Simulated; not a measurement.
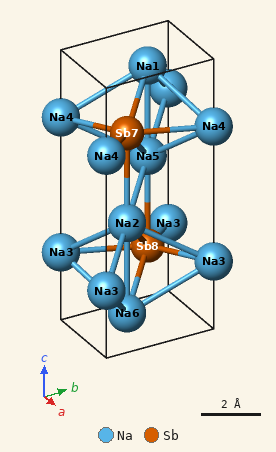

This is the input geometry for a relaxation of crystalline Na3Sb (set up in P6_3/mmc). The picture is a ball-and-stick view of the cell of the calculation, seen slightly off an axis.

The calculation used DFT PBE, scalar-relativistic, plane waves, PAW.

The input:
```yaml
crystal:
  lattice:
    - [5.32068157, 0.0, 0.0]
    - [-2.66034079, 4.60784531, 0.0]
    - [0.0, 0.0, 9.47008514]
  atoms:
    - { symbol: Na, position: [0.33333334, 0.66666669, 0.91720098] }
    - { symbol: Na, position: [0.66666669, 0.33333334, 0.41720101] }
    - { symbol: Na, position: [0.0, 0.0, 0.25] }
    - { symbol: Na, position: [0.0, 0.0, 0.75] }
    - { symbol: Na, position: [0.33333334, 0.66666669, 0.58279902] }
    - { symbol: Na, position: [0.66666669, 0.33333334, 0.082799] }
    - { symbol: Sb, position: [0.66666669, 0.33333334, 0.75] }
    - { symbol: Sb, position: [0.33333334, 0.66666669, 0.25] }
basis:
  ecutwfc: 420
kpoints:
  mp_grid: { grid: [9, 9, 4] }
hamiltonian:
  xc: pbe
scf:
  occupations: { method: gaussian, width: 0.02 }
output:
  forces: true
  stress: true
  eigenvalues: true
relax:
  adjacent_minimum: "off"
  f_tol: 0.01
  max_steps: 80
  cell: { stress_tol: 0.05 }
```

Launched with:
```bash
dft run input.yaml --threads 1 --pin off --max-ram 2560MiB --backend cpu --events-out ev --progress --plain --runs-dir out
```

What does the optimiser find from here?

Answer. The atoms keep their places relative to the cell (all moves are under 0.005 Å). The drawn cell changes as follows: a = b 5.321 → 5.369 Å (+0.9 %), c 9.470 → 9.552 Å (+0.9 %); the volume changes by +2.7 %. Some distances before and after: Na1–Na5 3.167 → 3.200 Å, Na1–Sb7 3.456 → 3.488 Å, Na1–Na4 3.456 → 3.488 Å, Na1–Na6 3.449 → 3.477 Å. The space group stays P6_3/mmc (No. 194). Over 2 accepted moves (3 points after the start) the energy falls by 10.8 meV per cell of the calculation. Largest force component: 0.002 eV/Å at the start, 0.0011 eV/Å at the end. Pressure: 0.56 GPa at the start and 0.01 GPa at the end. At 1 point the geometry stayed and the basis and grid were re-selected for the new cell (energy shift of 0.3 meV per cell of the calculation at most each time).

The end point in the same view:

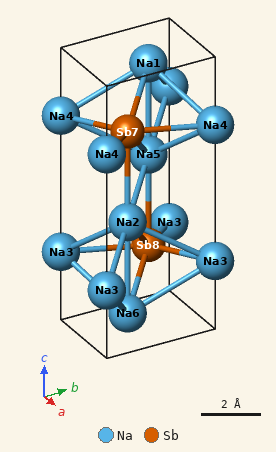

The PBE cell relaxation behind this (8 atoms in its input) needed 1.7 min of wall time on one thread of Arm Neoverse V1, with a peak memory of 0.61 GiB. The host was shared with other jobs. The program was a development build.
